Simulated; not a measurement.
## Electronic structure of Si in real space

```
Si
1.0
     2.55503    0.00000    0.00000
    -1.27751    2.21272    0.00000
     0.00000    0.00000    2.34304
Si
1
Direct
  0.00000 0.00000 0.00000
```

Space group P6/mmm; a structure from a database of computed crystals, not necessarily the ambient phase; changed on purpose from its base cell (strain -0.025 along x and y, -0.050 along z, atoms carried along); computed pressure about 18 GPa in this cell.

Theory: DFT r2SCAN, scalar-relativistic, plane waves, PAW.

Core electrons are frozen (PAW), and the valence fields are smoothed inside the atomic spheres.

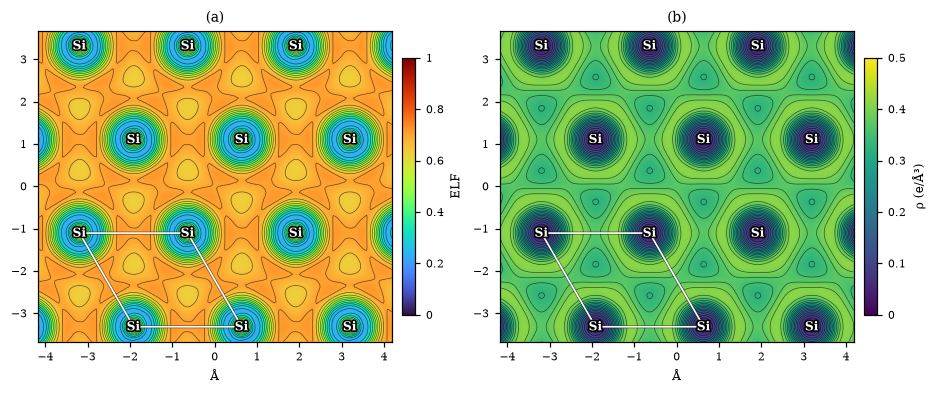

Figure 1. (a) ELF; (b) valence electron density on the (001) plane of the conventional cell.

**Interpret the plot.**

- Atoms in the plane: Si.
- Si–Si (2.56 Å): ρ is about 0.37 e/Å³ halfway; the ELF peaks at about 0.70 between the atoms.
- Between the atoms the lowest density in this plane is 0.32 e/Å³.

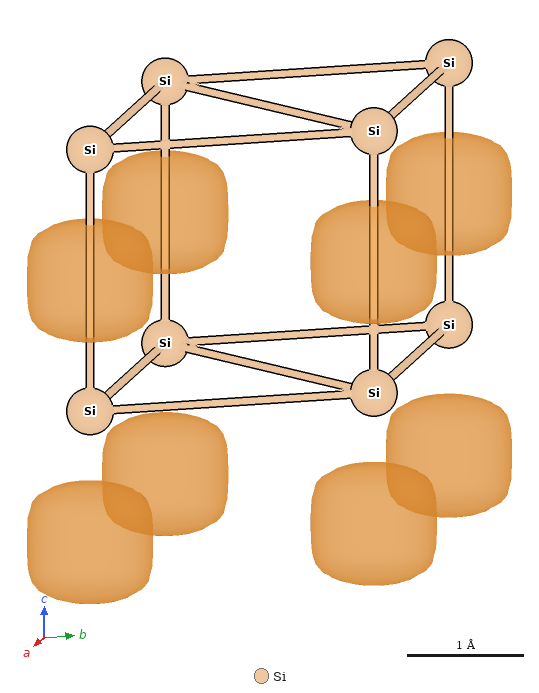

Figure 2. Isosurface of the ELF at 0.75 (orange), seen slightly off an axis. Core shells and regions of very low density are left out. Sticks mark near contacts.

**Where are the electrons localised?**

At this value the surface marks out one region between bonded Si–Si atoms, counted in one cell of 1 atoms. Any copies at cell faces, edges or corners count once. Profiles from the grid: Si–Si (2.34 Å): the ELF peaks at about 0.90 between the atoms.

**Does the calculation give a band gap?**

It has no gap at the Fermi level at this level of theory.

Cost: the r2SCAN single point behind this took 13 s of wall time on one thread of Arm Neoverse V1, with a peak memory of 0.38 GiB. Launch command: `dft run input.yaml --threads 1 --pin off --max-ram 2560MiB --backend cpu --events-out ev --progress --plain --runs-dir out`. The host was shared, and the program was a development build.
